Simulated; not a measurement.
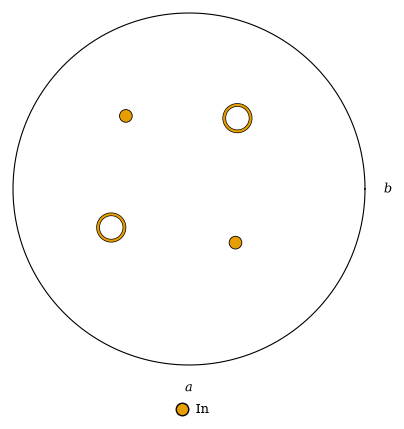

Crystal: In₂O₃, coordinates from a relaxation with DFT PBE, scalar-relativistic, plane waves, PAW. Directions from one oxygen atom at (0.390, 0.154, 0.382) to its bonded neighbours, in stereographic projection down c (filled: above the plane of the page or in it, open: below). The drawing is computed from the coordinates (standard cell, symmetry found to 0.002 Å).

Neighbours are counted up to 2.54 Å for In.

```yaml
crystal:
  lattice:
    - [10.28889, 0.00000, 0.00000]
    - [0.00000, 10.28889, 0.00000]
    - [0.00000, 0.00000, 10.28889]
  atoms:
    - { symbol: In, position: [0.50000, 0.25000, 0.03375] }
    - { symbol: In, position: [0.00000, 0.25000, 0.46625] }
    - { symbol: In, position: [0.25000, 0.75000, 0.25000] }
    - { symbol: In, position: [0.25000, 0.25000, 0.75000] }
    - { symbol: In, position: [0.03375, 0.50000, 0.25000] }
    - { symbol: In, position: [0.46625, 0.00000, 0.25000] }
    - { symbol: In, position: [0.00000, 0.75000, 0.03375] }
    - { symbol: In, position: [0.50000, 0.75000, 0.46625] }
    - { symbol: In, position: [0.25000, 0.03375, 0.50000] }
    - { symbol: In, position: [0.03375, 0.00000, 0.75000] }
    - { symbol: In, position: [0.75000, 0.25000, 0.25000] }
    - { symbol: In, position: [0.25000, 0.25000, 0.25000] }
    - { symbol: In, position: [0.46625, 0.50000, 0.75000] }
    - { symbol: In, position: [0.25000, 0.46625, 0.00000] }
    - { symbol: In, position: [0.75000, 0.46625, 0.50000] }
    - { symbol: In, position: [0.75000, 0.03375, 0.00000] }
    - { symbol: O, position: [0.38977, 0.15448, 0.38236] }
    - { symbol: O, position: [0.15448, 0.38236, 0.38977] }
    - { symbol: O, position: [0.34552, 0.61764, 0.88977] }
    - { symbol: O, position: [0.11023, 0.15448, 0.61764] }
    - { symbol: O, position: [0.34552, 0.11764, 0.11023] }
    - { symbol: O, position: [0.88977, 0.15448, 0.11764] }
    - { symbol: O, position: [0.11764, 0.11023, 0.34552] }
    - { symbol: O, position: [0.38236, 0.61023, 0.34552] }
    - { symbol: O, position: [0.88236, 0.38977, 0.34552] }
    - { symbol: O, position: [0.88977, 0.34552, 0.61764] }
    - { symbol: O, position: [0.61764, 0.88977, 0.34552] }
    - { symbol: O, position: [0.11764, 0.88977, 0.15448] }
    - { symbol: O, position: [0.61023, 0.15448, 0.88236] }
    - { symbol: O, position: [0.61023, 0.34552, 0.38236] }
    - { symbol: O, position: [0.34552, 0.88236, 0.38977] }
    - { symbol: O, position: [0.34552, 0.38236, 0.61023] }
    - { symbol: O, position: [0.15448, 0.61764, 0.11023] }
    - { symbol: O, position: [0.61764, 0.11023, 0.15448] }
    - { symbol: O, position: [0.38977, 0.34552, 0.88236] }
    - { symbol: O, position: [0.15448, 0.88236, 0.61023] }
    - { symbol: O, position: [0.15448, 0.11764, 0.88977] }
    - { symbol: O, position: [0.88236, 0.61023, 0.15448] }
    - { symbol: O, position: [0.38236, 0.38977, 0.15448] }
    - { symbol: O, position: [0.11023, 0.34552, 0.11764] }
    - { symbol: In, position: [0.00000, 0.75000, 0.53375] }
    - { symbol: In, position: [0.50000, 0.75000, 0.96625] }
    - { symbol: In, position: [0.75000, 0.25000, 0.75000] }
    - { symbol: In, position: [0.75000, 0.75000, 0.25000] }
    - { symbol: In, position: [0.53375, 0.00000, 0.75000] }
    - { symbol: In, position: [0.96625, 0.50000, 0.75000] }
    - { symbol: In, position: [0.50000, 0.25000, 0.53375] }
    - { symbol: In, position: [0.00000, 0.25000, 0.96625] }
    - { symbol: In, position: [0.75000, 0.53375, 0.00000] }
    - { symbol: In, position: [0.53375, 0.50000, 0.25000] }
    - { symbol: In, position: [0.25000, 0.75000, 0.75000] }
    - { symbol: In, position: [0.75000, 0.75000, 0.75000] }
    - { symbol: In, position: [0.96625, 0.00000, 0.25000] }
    - { symbol: In, position: [0.75000, 0.96625, 0.50000] }
    - { symbol: In, position: [0.25000, 0.96625, 0.00000] }
    - { symbol: In, position: [0.25000, 0.53375, 0.50000] }
    - { symbol: O, position: [0.88977, 0.65448, 0.88236] }
    - { symbol: O, position: [0.65448, 0.88236, 0.88977] }
    - { symbol: O, position: [0.84552, 0.11764, 0.38977] }
    - { symbol: O, position: [0.61023, 0.65448, 0.11764] }
    - { symbol: O, position: [0.84552, 0.61764, 0.61023] }
    - { symbol: O, position: [0.38977, 0.65448, 0.61764] }
    - { symbol: O, position: [0.61764, 0.61023, 0.84552] }
    - { symbol: O, position: [0.88236, 0.11023, 0.84552] }
    - { symbol: O, position: [0.38236, 0.88977, 0.84552] }
    - { symbol: O, position: [0.38977, 0.84552, 0.11764] }
    - { symbol: O, position: [0.11764, 0.38977, 0.84552] }
    - { symbol: O, position: [0.61764, 0.38977, 0.65448] }
    - { symbol: O, position: [0.11023, 0.65448, 0.38236] }
    - { symbol: O, position: [0.11023, 0.84552, 0.88236] }
    - { symbol: O, position: [0.84552, 0.38236, 0.88977] }
    - { symbol: O, position: [0.84552, 0.88236, 0.11023] }
    - { symbol: O, position: [0.65448, 0.11764, 0.61023] }
    - { symbol: O, position: [0.11764, 0.61023, 0.65448] }
    - { symbol: O, position: [0.88977, 0.84552, 0.38236] }
    - { symbol: O, position: [0.65448, 0.38236, 0.11023] }
    - { symbol: O, position: [0.65448, 0.61764, 0.38977] }
    - { symbol: O, position: [0.38236, 0.11023, 0.65448] }
    - { symbol: O, position: [0.88236, 0.88977, 0.65448] }
    - { symbol: O, position: [0.61023, 0.84552, 0.61764] }
```

Q: How many neighbours are there, and at what angles?

A: 4: 1 In at 2.16 Å, 1 In at 2.21 Å, 1 In at 2.24 Å, 1 In at 2.25 Å. Angles between bonds: 99° (2×), 100° (1×), 101° (1×), 125° (1×), 126° (1×).

Q: What is the site's symmetry in the crystal?

A: Point group 1 (C1), order 1: the identity alone. In Ia-3 (No. 206) this is Wyckoff position 48e.

Timing: the PBE cell relaxation behind this (40 atoms in its input) took 4.9 min of wall time on one thread of Intel Xeon Platinum 8259CL (Skylake/Cascade Lake), with a peak memory of 1.4 GiB. Launch command: `dft run input.yaml --threads 1 --pin off --max-ram 2560MiB --backend cpu --events-out ev --progress --plain --runs-dir out`. The host was shared with other jobs. The program was a development build.
